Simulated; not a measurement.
## A series of single points on TaS$_{2}$

System: TaS$_{2}$ (P-3m1, 3 atoms in the cell).
Method: Kohn-Sham DFT of a periodic cell, revPBE, built-in PAW, no spin polarisation.

The 5 runs differ only in the geometry, by an even scaling of the cell at fixed fractional positions. The structure derives from an entry of the Crystallography Open Database.

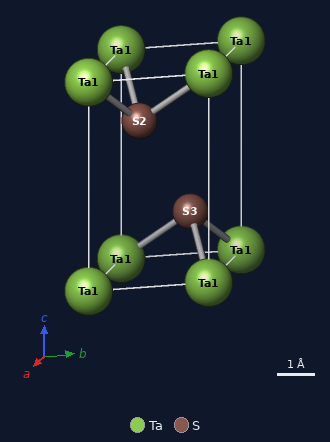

Figure 1. The structure of run 3 (ball-and-stick view of the cell of the calculation, seen slightly off an axis; atoms are numbered from 1 in the order of the input).

**Input of run 3**
```yaml
crystal:
  lattice:
    - [3.372186077, 0.0, 0.0]
    - [-1.6860930385, 2.920398809, 0.0]
    - [0.0, 0.0, 5.898809078]
  atoms:
    - { symbol: Ta, position: [0.0, 0.0, 0.0] }
    - { symbol: S, position: [0.6666666667, 0.3333333333, 0.75] }
    - { symbol: S, position: [0.3333333333, 0.6666666667, 0.25] }
hamiltonian:
  xc: revpbe
  pseudopotentials: { kind: paw }
kpoints:
  mp_grid: { grid: [9, 9, 5] }
scf:
  occupations: { method: fermi_dirac, width: 0.05 }
output:
  forces: true
  stress: true
  eigenvalues: true
```

Command:
```bash
dft run input.yaml --threads 2 --pin off --max-ram 5120MiB --backend cpu --events-out ev --progress --plain --runs-dir out
```

Lattice vectors (Å) and fractional positions of run 3:
```
   3.372186    0.000000    0.000000
  -1.686093    2.920399    0.000000
   0.000000    0.000000    5.898809
Ta  0.000000  0.000000  0.000000
S   0.666667  0.333333  0.750000
S   0.333333  0.666667  0.250000
```

Run 2 differs from it as follows:
```diff
-    - [3.372186077, 0.0, 0.0]
-    - [-1.6860930385, 2.920398809, 0.0]
-    - [0.0, 0.0, 5.898809078]
+    - [3.3275161011, 0.0, 0.0]
+    - [-1.6637580505, 2.8817134751, 0.0]
+    - [0.0, 0.0, 5.8206699559]
```

**Results, with one run withheld**

| run | volume per atom (Å³) | free energy per atom, from the lowest run given (meV) | pressure (GPa) |
| --- | --- | --- | --- |
| 1 | 17.845 | 165.45 | 22.44 |
| 2 | 18.605 | ? | ? |
| 3 | 19.364 | 25.22 | 8.08 |
| 4 | 19.744 | 9.45 | 5.28 |
| 5 | 20.123 | 0.00 | 2.74 |

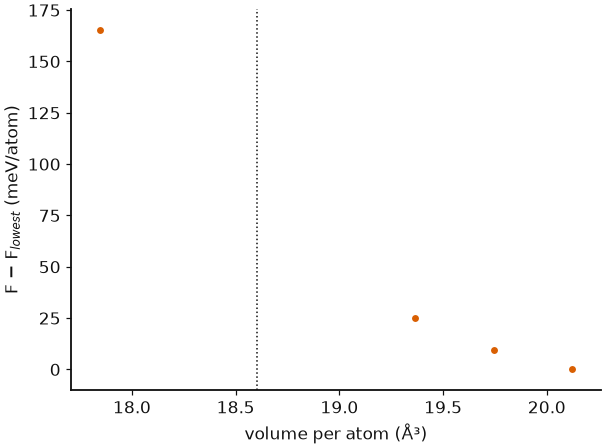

Figure 2. Free energy per atom of the runs given; the dotted line marks run 2.

What should run 2 give?

A quadratic polynomial in V^(−2/3) (the Birch–Murnaghan form), fitted to the 4 runs given, misses them by at most 0.02 meV per atom. With x = V^(−2/3) − 0.13929 Å⁻², it reads F = 32.08 + 11758 x + 9.6503e+05 x² (meV per atom). At run 2 it gives 78.39 meV per atom, and the run itself gives 78.38. The slope of the fit gives a pressure −dF/dV of 14.56 GPa there, and the run prints 14.56 GPa. The fit has no minimum inside this range.

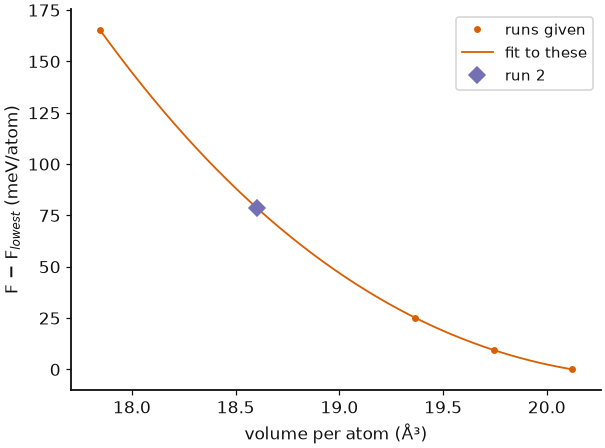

Figure 3. The fit and the withheld run.

**Output, shortened to warnings, some set-up lines, iterations and results (run 2)**
```
Basis set: ecut = 420 eV, 1111 PW (Γ), exchange–correlation on 48×48×80 points (8 copies of the dense FFT grid, shifted against one another)
Symmetry: 12 space group operations
k-points: 50 of 405
Initial density: superposition of atomic densities (neutral atoms: chi_scale 0, normalization atom), corrected by the library's trained network
[...]
SCF iter   1: F=—  HF=-11753.080984 eV  |F-HF|=—  |Δ(HF+E_count)|=         —  Δρ=2.70e-3  dr2=3.84e-3  ethr=1.77e-3  ⟨swp⟩=6.0  Hψ=4946  notcnv=0
SCF iter   2: F=—  HF=-11753.080892 eV  |F-HF|=—  |Δ(HF+E_count)|=   9.21e-5  Δρ=1.58e-3  dr2=2.86e-3  ethr=1.54e-5  ⟨swp⟩=2.1  Hψ=1832  notcnv=0
SCF iter   3: F=—  HF=-11753.080011 eV  |F-HF|=—  |Δ(HF+E_count)|=   8.81e-4  Δρ=3.13e-4  dr2=3.80e-5  ethr=1.14e-5  ⟨swp⟩=2.0  Hψ=1220  notcnv=0
SCF iter   4: F=—  HF=-11753.080126 eV  |F-HF|=—  |Δ(HF+E_count)|=   1.15e-4  Δρ=6.38e-5  dr2=3.93e-6  ethr=1.52e-7  ⟨swp⟩=2.0  Hψ=1255  notcnv=0
SCF iter   5: F=—  HF=-11753.080126 eV  |F-HF|=—  |Δ(HF+E_count)|=   1.41e-7  Δρ=1.90e-5  dr2=2.29e-7  ethr=1.57e-8  ⟨swp⟩=2.2  Hψ=1231  notcnv=0
SCF iter   6: F=-11753.080126 eV  HF=-11753.080126 eV  |F-HF|=7.01e-9  |Δ(HF+E_count)|=   4.86e-8  Δρ=3.93e-6  dr2=1.19e-8  ethr=4.00e-10  ⟨swp⟩=6.0  Hψ=3881  notcnv=0
SCF 1 converged in 6 iterations: F = -11753.080126 eV  dr2 = 1.19e-8
SCF converged after 6 iterations
Free energy (F): -11753.080126 eV
Harris-Foulkes:  -11753.080126 eV  (|F-HF|=7.01e-9)
Internal energy: -11753.065409 eV  (E = F + TS)
E sigma→0 (E₀):  -11753.072768 eV
Entropy (-TS):   -0.014717 eV (-4.906 meV/atom)
Fermi energy:    11.083767 eV
--- Per-component energies (eV) ---
  E_band       = -177.013843
  E_kinetic    = 585.782963
  E_local      = -1403.632731  (includes V_loc(G=0)·N_el)
  E_nonlocal   = 70.675892
  E_hartree    = 537.378417
  E_xc         = -415.711633
  E_vxc        = -382.104881  (∫ρ·V_xc dr)
  E_paw        = -9611.096858  (= ΣΔE_a)
  E_vpaw       = -122.494986  (= ΣTr[D̂ρ^β])
  E_aug_tail   = 0.000150  (compensation charges beyond the density's cutoff)
  E_ewald      = -1516.387309
  E_core_change = -0.074300  (= ΣΔE_core)
  E_smearing   = -0.014717  (= −TS)
  E_closure    = 0.000000  (closes the sum)
  Σ components = -11753.080126   (vs F -11753.080126, Δ=0.00e0)
--- Forces (eV/Å), atoms counted from 1 ---
  atom   1  Ta    -0.00000000     0.00000000     0.00000000
  atom   2  S     -0.00000000    -0.00000000    -1.65800012
  atom   3  S      0.00000000     0.00000000     1.65800012
  max |Σ_I F_I| component: 2.22e-16 eV/Å
--- Stress (GPa, compression-positive) ---
       12.884780      -0.000000       0.000000
       -0.000000      12.884780       0.000000
        0.000000       0.000000      17.915503
  P = ⅓ Tr σ = 14.5617 GPa (145.617 kbar)
```

Notes: Points of doubt noted for this run: forces on files of another functional. Spin–orbit coupling is left out, which matters for Ta. The cell holds an odd number of electrons but the run has no spin polarisation.

Timing: 5 timed runs behind this (revPBE single point; inputs of 3 atoms) took 1.3 to 1.4 s of wall time each (median 1.4 s), on 2 threads of Arm Neoverse V1. The hosts were shared, and the program was a development build.
